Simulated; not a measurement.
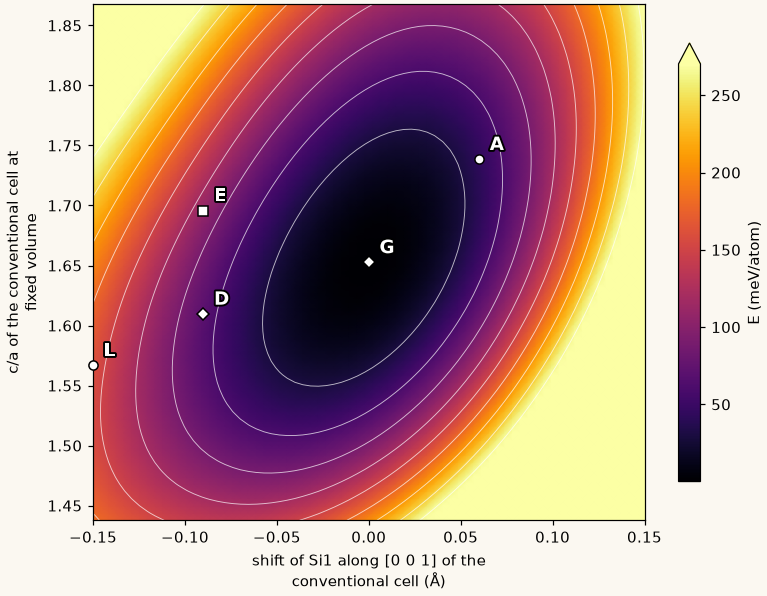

Si (P6_3/mmc, No. 194; 4 atoms in the cell). The energy is mapped over a free internal coordinate and the cell. First axis: shift of Si1 along [0 0 1] of the conventional cell, Cartesian (0 0 1), its symmetry partners moved as symmetry demands (measured in the relaxed cell). Second axis: c/a of the conventional cell at fixed volume. Nothing is relaxed (all other coordinates fixed). The grid has 11 × 11 points. Points are written as (first, second). Energies: meV/atom, counted from the lowest grid point. The band gap closes in part of the range. The calculation used an electronic-structure code, DFT PBE, scalar-relativistic, plane waves, PAW. Settings: cutoff 420 eV, k-mesh 12×12×6 in the order of the run's cell vectors, gaussian smearing 0.05 eV, no spin polarisation.

In the figure: a smooth colour map with a few white contour lines, one colour for all values above the top of the scale, lettered points. Between grid points the surface is interpolated.

### Is E the lowest point of the computed grid?

No. E lies 108 meV/atom above the lowest grid point, which is at (0.00 Å, 1.653).

### What kind of point is each of A, D, E, G: minimum, saddle, maximum or slope?

A: on a slope; D: on a slope; E: on a slope; G: minimum. (In these two coordinates alone; a stationary point may lie a little off the grid point.)

PAW datasets: the set soft_1.

Cost: the run behind this (4 atoms in its input) took 8.7 min (wall time) on 2 threads of Arm Neoverse N1. Launch command: `dft run input.yaml --threads 2 --pin off --max-ram 4096MiB --backend cpu --events-out ev --progress --plain --runs-dir out`. The host was shared, so the time is rough. The program was a development build.
